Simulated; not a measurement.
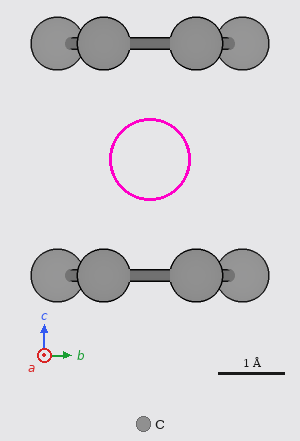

Perfect C. The picture is a ball-and-stick view of the atoms within 3.1 Å of one point, in a slice 5.0 Å thick across the line of sight, seen along the a axis.

Theory: DFT PBE+D3(BJ), scalar-relativistic, plane waves, PAW. (plane-wave cutoff 420 eV; k-point mesh 7 × 7 × 4; occupations gaussian; smearing width 0.1 eV; mesh shifted by (0, 0, 0.5); no spin polarisation) The cell is small and the k-mesh coarse, so the numbers are rough. The axes drawn are those of the host's conventional cell.

An extra lithium atom is put between the host's atoms (an interstitial) at the ringed place, in charge state 0. The supercell has 12 sites, and the atoms are relaxed at the host's cell.

### How do the neighbours respond?

The Li atom starts with 12 C at 2.28 Å around its place and ends with 12 C at 2.35 Å. Of the host's atoms, a carbon atom moves furthest from its site, by 0.09 Å. Relaxing the atoms from the host's sites lowers the energy by 0.04 eV. At a tolerance of 0.02 Å the relaxed supercell has space group P6/mmm.

The relaxed defect, seen from the same direction:

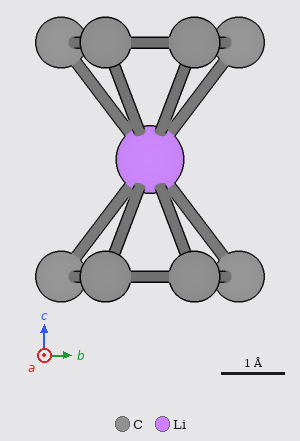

Wall time of the runs, where recorded: PBE+D3(BJ) single point (12 atoms), 0.82 s on 4 threads of AMD EPYC 7B13 (Zen 3); PBE+D3(BJ) relaxation (13 atoms), 7.1 s on 4 threads of Arm Neoverse N1. This isn't a like-for-like benchmark. The machines were shared with other jobs. The program was a development build.
